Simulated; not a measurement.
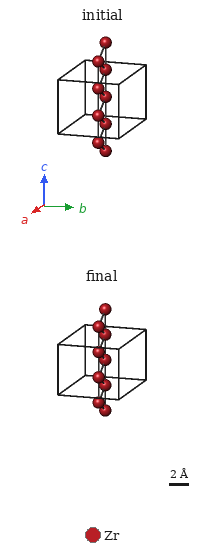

The structure of a wire of composition Zr before (top) and after (bottom) a relaxation, at one scale.

A ball-and-stick model of the 2 repeat of the cell, with the vacuum cut short, seen slightly off an axis.

Case: strip chain of atoms.

These are results of DFT PBE, scalar-relativistic, plane waves, PAW, not measurements.

Input file:
```yaml
crystal:
  lattice:
    - [11.6, 0.0, 0.0]
    - [0.0, 9.3, 0.0]
    - [0.0, 0.0, 3.0538900196]
  atoms:
    - { symbol: Zr, position: [0.3882359703, 0.5, 0.0], spin: 1.5 }
    - { symbol: Zr, position: [0.6117640297, 0.5, 0.5], spin: 1.5 }
basis:
  ecutwfc: 420
kpoints:
  mp_grid: { grid: [1, 1, 21] }
hamiltonian:
  xc: pbe
scf:
  occupations: { method: gaussian, width: 0.05 }
output:
  forces: true
  stress: true
  eigenvalues: true
  populations: true
  write_density: true
  write_potential: true
  elf: true
  volumetric_format: npy
magnetization:
  spin_polarized: true
relax:
  adjacent_minimum: "off"
  f_tol: 0.01
  max_steps: 45
  cell: { fix: [a, b, alpha, beta, gamma], stress_tol: 0.03 }
```

Command:
```bash
dft run input.yaml --threads 2 --pin off --max-ram 5120MiB --backend cpu --events-out ev --progress --plain --runs-dir out
```

**Describe what moved and what it gained.**

The largest moves relative to the structure's centre, 0.14 Å, are those of Zr1 and Zr2. Along the periodic axis the drawn cell goes c 6.108 → 5.698 Å (−6.7 %). Near-neighbour distances that change, for instance: Zr1–Zr2 3.009 → 2.725 Å, Zr1–Zr1 3.054 → 2.849 Å. Among the angles between lasting bonds that change: Zr2–Zr1–Zr2 61.0° → 63.0°. After 5 accepted moves (6 points after the start) the energy has fallen by 0.493 eV per cell of the calculation. Largest force component: 2.1 eV/Å at the start, 0.0042 eV/Å at the end. The SCF was repeated once at an unchanged geometry on a basis and grid sized afresh for the cell, which shifted the energy by 0.3 meV per cell of the calculation at most. The program noted that the starting moments weren't kept.

Limits of the set-up: the k-point mesh may be coarse for a cell with partly filled bands.

Run time: the PBE cell relaxation behind this (2 atoms in its input) needed 52 s (wall time) on 2 threads of Intel Xeon Platinum 8375C (Ice Lake). The host was shared, so the time is rough. The program was a development build.
